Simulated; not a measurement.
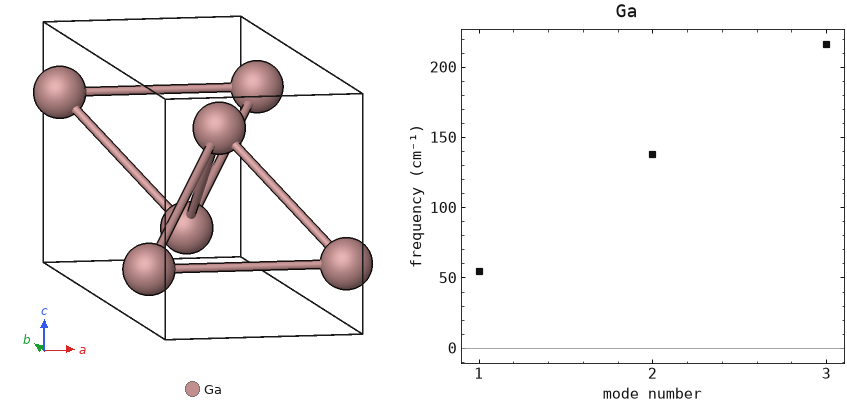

The picture above shows the zone-centre optical phonon frequencies (the three acoustic modes are left out) for Ga, space group Cmcm (No. 63). The conventional cell is drawn beside the plot.

Cell as given: a = 4.122 Å, b = 4.122 Å, c = 3.217 Å, α = 90.00°, β = 90.00°, γ = 142.16°; 2 atoms.

How it was computed, with an electronic-structure code: harmonic phonon frequencies at the zone centre with atoms at rest in the given cell, without the long-range term of polar modes, the three translations left out, imaginary frequencies are negative; plane waves with PAW datasets, Γ-centred k mesh. Level: PBEsol, no spin polarisation.

```json
{"setting": "wave cutoff", "value": "420 eV"}
{"setting": "k mesh", "value": "16×16×14"}
{"setting": "occupations", "value": "Fermi–Dirac"}
{"setting": "smearing width", "value": "0.15 eV"}
{"setting": "pressure", "value": "5 GPa"}
{"setting": "phonon method", "value": "linear response"}
```

This calculation gives: highest mode 216.0 cm⁻¹ and lowest optical mode 54.5 cm⁻¹.

Now the cell is compressed by 9.1 % in volume, to 15.24 Å³/atom, with shape and atoms relaxed (pressure 15 GPa against 5). How do these quantities change?

The highest mode rises from 216.0 to 253.0 cm⁻¹ (+17 %) and the lowest optical mode rises from 54.5 to 65.5 cm⁻¹ (+20 %). The shift of the highest mode amounts to a Grüneisen parameter of 1.65.

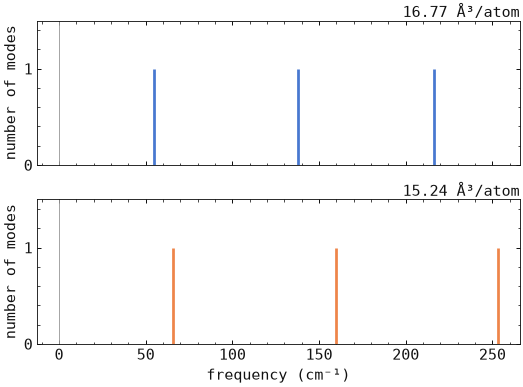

The two results together.

For both, limits of the calculation: metal sensitive to the k mesh.

Run times: of two timed runs behind this (PBEsol phonon), the shorter took 2 min of wall time and the longer 2.1 min, on one thread of Arm Neoverse V2. Launch command: `dft run input.yaml --threads 1 --pin off --max-ram 3072MiB --backend cpu --events-out ev --progress --plain --runs-dir out`. The hosts were shared, and the program was a development build.
